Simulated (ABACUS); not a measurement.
# Geometry relaxation, with input and output: LiH (part 1 of 3)

System: LiH (2 atoms in the cell).
Method: Kohn-Sham DFT of a periodic cell, PBE, PseudoDojo NC SR 0.5 PBE stringent, no spin polarisation (ABACUS 3.10.1).

The structure derives from an entry of the Crystallography Open Database.

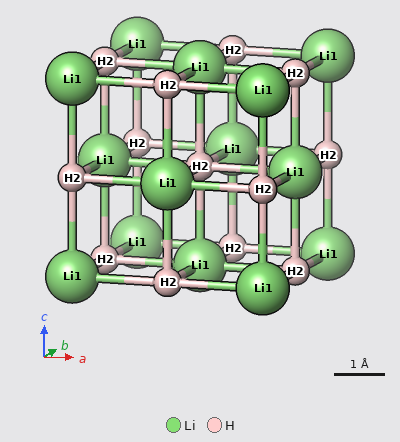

Fig. 1: The structure as given in the input (ball-and-stick view of the cell 4 times as large as that of the calculation, set on its symmetry axes, seen slightly off an axis; atoms are numbered from 1 in the order of the input). Near neighbours in the crystal (not all of them lie inside the picture): Li has 6 H at 2.04 Å; H has 6 Li at 2.04 Å.

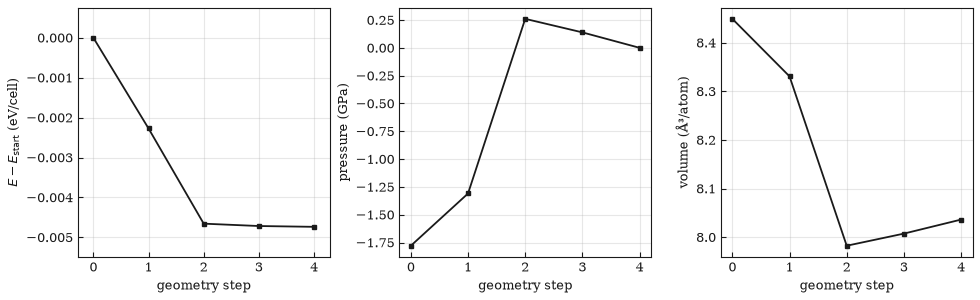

Fig. 2: Progress of the relaxation, step by step (steps are counted from 0).

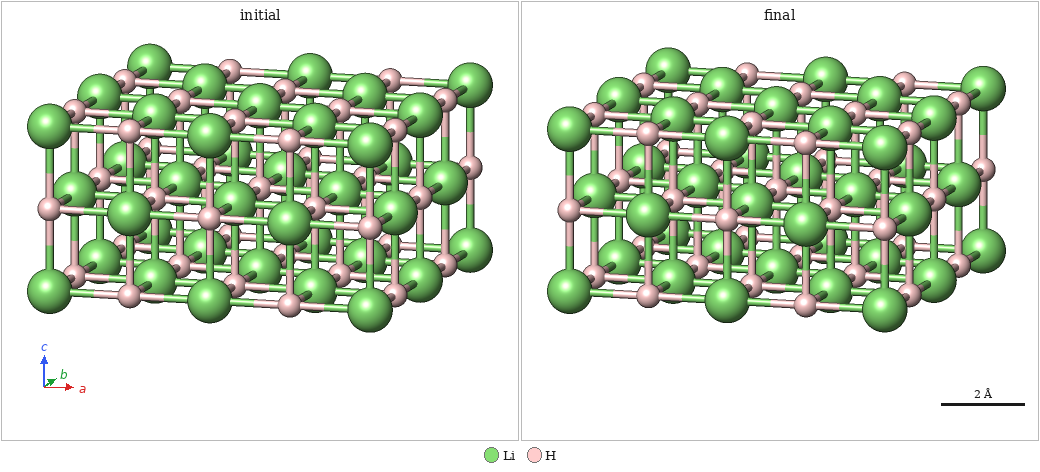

Fig. 3: Before (left) and after (right) the relaxation, at one scale (ball-and-stick view of the cell 4 times as large as that of the calculation, set on its symmetry axes, repeated 2 × 2 × 1, seen slightly off an axis). The atoms keep their places relative to the cell (all moves are under 0.005 Å). Cell: a = b = c 4.074 → 4.006 Å (−1.7 %). Volume −4.9 %. Among the contacts that change: Li1–H2 2.037 → 2.003 Å. The space group stays Fm-3m (No. 225). Over 4 geometry steps the energy falls by 4.7 meV per cell of the calculation. All forces vanish by symmetry, so only the cell relaxes. Pressure: −1.78 GPa at the start and 0.00 GPa at the end. (Atoms are counted from 1 in the order of the input.)

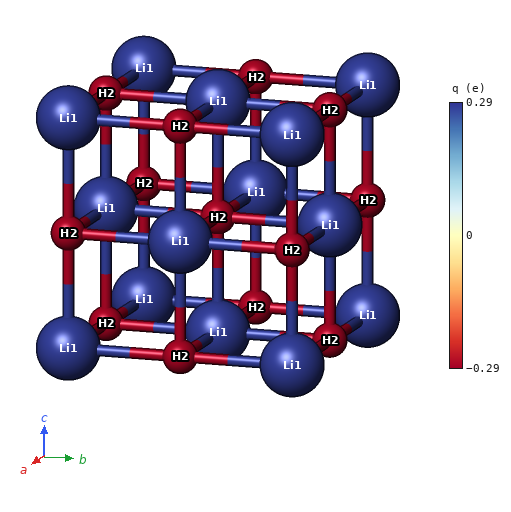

Fig. 4: Mulliken charges, as the colour of each atom (ball-and-stick view of the cell 4 times as large as that of the calculation, set on its symmetry axes, seen slightly off an axis; atoms are numbered from 1 in the order of the input). By element: Li +0.28 and H −0.28 e.

These pictures come from the run below.

The input:
```
INPUT_PARAMETERS
suffix              LiH
calculation         cell-relax
basis_type          lcao
pseudo_dir          ./
orbital_dir         ./
symmetry            1
dft_functional      pbe
ecutwfc             100
pseudo_rcut         10
nspin               1
nbands              6
ks_solver           genelpa
smearing_method     fd
smearing_sigma      0.00367493
scf_thr             1e-07
scf_nmax            100
mixing_type         broyden
mixing_beta         0.7
cal_force           1
cal_stress          1
out_mul             1
relax_nmax          60
force_thr_ev        0.01
relax_method        cg
out_stru            1
stress_thr          0.2
```

File STRU:
```
ATOMIC_SPECIES
Li 6.9400 Li.upf
H 1.0080 H.upf

NUMERICAL_ORBITAL
Li_confined-atom_8au_3s1p.orb
H_confined-atom_6au_2s1p.orb

LATTICE_CONSTANT
1.8897261246

LATTICE_VECTORS
0.0000000000 2.0367500000 2.0367500000
2.0367500000 0.0000000000 2.0367500000
2.0367500000 2.0367500000 0.0000000000

ATOMIC_POSITIONS
Direct

Li
0.0
1
0.0000000000 0.0000000000 0.0000000000 1 1 1

H
0.0
1
0.5000000000 0.5000000000 0.5000000000 1 1 1
```

File KPT:
```
K_POINTS
0
Gamma
10 10 10 0 0 0
```

Command:
```bash
OMP_NUM_THREADS=1 mpirun -np 4 abacus > log
```

What the program printed:
```
ABACUS v3.10.1

               Atomic-orbital Based Ab-initio Computation at UStc

 ------------------------------------------------------------------------------------

 READING GENERAL INFORMATION
                           global_out_dir = OUT.LiH/
                           global_in_card = INPUT
                               pseudo_dir = ./
                              orbital_dir = ./
                                    DSIZE = 4
                                    GSIZE = 1

 READING UNITCELL INFORMATION
                                    ntype = 2
                  lattice constant (Bohr) = 1.88973
              lattice constant (Angstrom) = 1

 READING ATOM TYPE 1
                               atom label = Li
                      L=0, number of zeta = 3
                      L=1, number of zeta = 1
             number of atom for this type = 1

 READING ATOM TYPE 2
                               atom label = H
                      L=0, number of zeta = 2
                      L=1, number of zeta = 1
             number of atom for this type = 1

                        TOTAL ATOM NUMBER = 2
DIRECT COORDINATES
    atom                   x                   y                   z     mag                  vx                  vy                  vz
taud_Li1            0.0000000000        0.0000000000        0.0000000000  0.0000        0.0000000000        0.0000000000        0.0000000000
taud_H1            0.5000000000        0.5000000000        0.5000000000  0.0000        0.0000000000        0.0000000000        0.0000000000

                          Volume (Bohr^3) = 114.035
                             Volume (A^3) = 16.8983

 Lattice vectors: (Cartesian coordinate: in unit of a_0)
                   +0            +2.03675            +2.03675
             +2.03675                  +0            +2.03675
             +2.03675            +2.03675                  +0
 Reciprocal vectors: (Cartesian coordinate: in unit of 2 pi/a_0)
            -0.245489           +0.245489           +0.245489
            +0.245489           -0.245489           +0.245489
            +0.245489           +0.245489           -0.245489
 The esolver type has been set to : ksdft_lcao

                PAO radial cut off (Bohr) = 10

 Read in pseudopotential file is Li.upf
                     pseudopotential type = NC
          exchange-correlation functional = PBE
                 nonlocal core correction = 0
                        valence electrons = 3
                                     lmax = 1
                           number of zeta = 2
                     number of projectors = 4
                           L of projector = 0
                           L of projector = 0
                           L of projector = 1
                           L of projector = 1
                PAO radial cut off (Bohr) = 10

 Read in pseudopotential file is H.upf
                     pseudopotential type = NC
          exchange-correlation functional = PBE
                 nonlocal core correction = 0
                        valence electrons = 1
                                     lmax = 1
                           number of zeta = 1
                     number of projectors = 3
                           L of projector = 0
                           L of projector = 0
                           L of projector = 1
     initial pseudo atomic orbital number = 3

 SETUP THE ELECTRONS NUMBER
            electron number of element Li = 3
      total electron number of element Li = 3
             electron number of element H = 1
       total electron number of element H = 1
            AUTOSET number of electrons:  = 4
                           occupied bands = 2
                                   NLOCAL = 11
                                   NBANDS = 6
                                   NBANDS = 6
                                   NLOCAL = 11

%%%%%%%%%%%%%%%%%%%%%%%%%%%%%%%%%%%%%%%%%%%%%%%%%%%%%%%%%%%%%%%%%%%%%%%%%%%%%%%%%%%%%%%%%%%%%%%%%%%%%%%%%%
 Warning: the number of valence electrons in pseudopotential > 1 for Li: [He] 2s1
 Pseudopotentials with additional electrons can yield (more) accurate outcomes, but may be less efficient.
 If you're confident that your chosen pseudopotential is appropriate, you can safely ignore this warning.
%%%%%%%%%%%%%%%%%%%%%%%%%%%%%%%%%%%%%%%%%%%%%%%%%%%%%%%%%%%%%%%%%%%%%%%%%%%%%%%%%%%%%%%%%%%%%%%%%%%%%%%%%%

 SETUP THE PLANE WAVE BASIS
 energy cutoff for charge/potential (unit:Ry) = 400
            fft grid for charge/potential = [ 36, 36, 36 ]
                        fft grid division = [ 3, 3, 3 ]
        big fft grid for charge/potential = [ 12, 12, 12 ]
                                     nbxx = 432
                                     nrxx = 11664

 SETUP PLANE WAVES FOR CHARGE/POTENTIAL
                    number of plane waves = 15473
                         number of sticks = 823

 PARALLEL PW FOR CHARGE/POTENTIAL
     PROC   COLUMNS(POT)             PW
        1            206           3868
        2            206           3869
        3            206           3868
        4            205           3868
 --------------- sum -------------------
        4            823          15473
                            number of |g| = 202
                                  max |g| = 36.1589
                                  min |g| = 0.180795

----------- Double Check Mixing Parameters Begin ------------
mixing_type: broyden
mixing_beta: 0.7
mixing_gg0: 1
mixing_gg0_min: 0.1
mixing_ndim: 8
----------- Double Check Mixing Parameters End ------------

 LATTICE VECTORS: (CARTESIAN COORDINATE: IN UNIT OF A0)
                   +0            +2.03675            +2.03675
             +2.03675                  +0            +2.03675
             +2.03675            +2.03675                  +0
                       right hand lattice = 1
                                   NORM_A = 2.8804
                                   NORM_B = 2.8804
                                   NORM_C = 2.8804
                           ALPHA (DEGREE) = 60
                           BETA  (DEGREE) = 60
                           GAMMA (DEGREE) = 60

 The lattice vectors have been changed (STRU_SIMPLE.cif)

(for optimal symmetric configuration:)
                             BRAVAIS TYPE = 3
                     BRAVAIS LATTICE NAME = 03. Cubic F (face-centered)
                                    ibrav = 3
                                    IBRAV = 3
                                  BRAVAIS = FACE CENTERED CUBIC
                       LATTICE CONSTANT A = 4.0735
Original cell was already a primitive cell.
                        ROTATION MATRICES = 48
              PURE POINT GROUP OPERATIONS = 48
                   SPACE GROUP OPERATIONS = 48
                              POINT GROUP = O_h
               POINT GROUP IN SPACE GROUP = O_h

 SETUP K-POINTS
                                    nspin = 1
                   Input type of k points = Monkhorst-Pack(Gamma)
                                   nkstot = 1000
                       right hand lattice = 1
(for reciprocal lattice: )
                             BRAVAIS TYPE = 2
                     BRAVAIS LATTICE NAME = 02. Cubic I (body-centered)
                                    ibrav = 2
                       right hand lattice = 1
(for k-lattice: )
                             BRAVAIS TYPE = 2
                     BRAVAIS LATTICE NAME = 02. Cubic I (body-centered)
                                    ibrav = 2
                       right hand lattice = 1
                        ROTATION MATRICES = 48
                               nkstot_ibz = 47
K-POINTS REDUCTION ACCORDING TO SYMMETRY
     IBZ    DIRECT_X    DIRECT_Y    DIRECT_Z  WEIGHT  ibz2bz
       1  0.00000000  0.00000000  0.00000000  0.0010       0
       2  0.10000000  0.10000000  0.10000000  0.0080       1
       3  0.20000000  0.20000000  0.20000000  0.0080       2
       4  0.30000000  0.30000000  0.30000000  0.0080       3
       5  0.40000000  0.40000000  0.40000000  0.0080       4
       6  0.50000000  0.50000000  0.50000000  0.0040       5
       7  0.10000000  0.10000000  0.00000000  0.0060      11
       8  0.20000000  0.20000000  0.10000000  0.0240      12
       9  0.30000000  0.30000000  0.20000000  0.0240      13
      10  0.40000000  0.40000000  0.30000000  0.0240      14
      11  0.50000000  0.50000000  0.40000000  0.0240      15
      12  0.50000000  0.40000000  0.40000000  0.0240      16
      13  0.40000000  0.30000000  0.30000000  0.0240      17
      14  0.30000000  0.20000000  0.20000000  0.0240      18
      15  0.10000000  0.10000000  0.20000000  0.0120      19
      16  0.20000000  0.20000000  0.00000000  0.0060      22
      17  0.30000000  0.30000000  0.10000000  0.0240      23
      18  0.40000000  0.40000000  0.20000000  0.0240      24
      19  0.50000000  0.50000000  0.30000000  0.0240      25
      20 -0.40000000  0.40000000  0.40000000  0.0240      26
      21  0.50000000  0.30000000  0.30000000  0.0240      27
      22  0.40000000  0.20000000  0.20000000  0.0120      28
      23  0.30000000  0.30000000  0.00000000  0.0060      33
      24  0.40000000  0.40000000  0.10000000  0.0240      34
      25  0.50000000  0.50000000  0.20000000  0.0240      35
      26 -0.30000000  0.40000000  0.40000000  0.0240      36
      27 -0.40000000  0.30000000  0.30000000  0.0120      37
      28  0.40000000  0.40000000  0.00000000  0.0060      44
      29  0.50000000  0.50000000  0.10000000  0.0240      45
      30 -0.20000000  0.40000000  0.40000000  0.0120      46
[... 17 further k points ...]

                               nkstot now = 47
[... K-POINTS DIRECT COORDINATES: 47 rows ...]

           k-point number in this process = 47
       minimum distributed K point number = 47
[... stars of the k points ...]

[... K-POINTS CARTESIAN COORDINATES: 47 rows ...]

[... K-POINTS DIRECT COORDINATES: 47 rows ...]

 SETUP PLANE WAVES FOR WAVE FUNCTIONS
     energy cutoff for wavefunc (unit:Ry) = 100
              fft grid for wave functions = [ 36, 36, 36 ]
                    number of plane waves = 2733
                         number of sticks = 253

 PARALLEL PW FOR WAVE FUNCTIONS
     PROC   COLUMNS(POT)             PW
        1             64            686
        2             63            682
        3             63            683
        4             63            682
 --------------- sum -------------------
        4            253           2733

 SET NONLOCAL PSEUDOPOTENTIAL PROJECTORS
 SET NONLOCAL PSEUDOPOTENTIAL PROJECTORS
 max number of nonlocal projetors among all species is 4

 -------------------------------------------
 STEP OF RELAXATION : 1
 -------------------------------------------
```
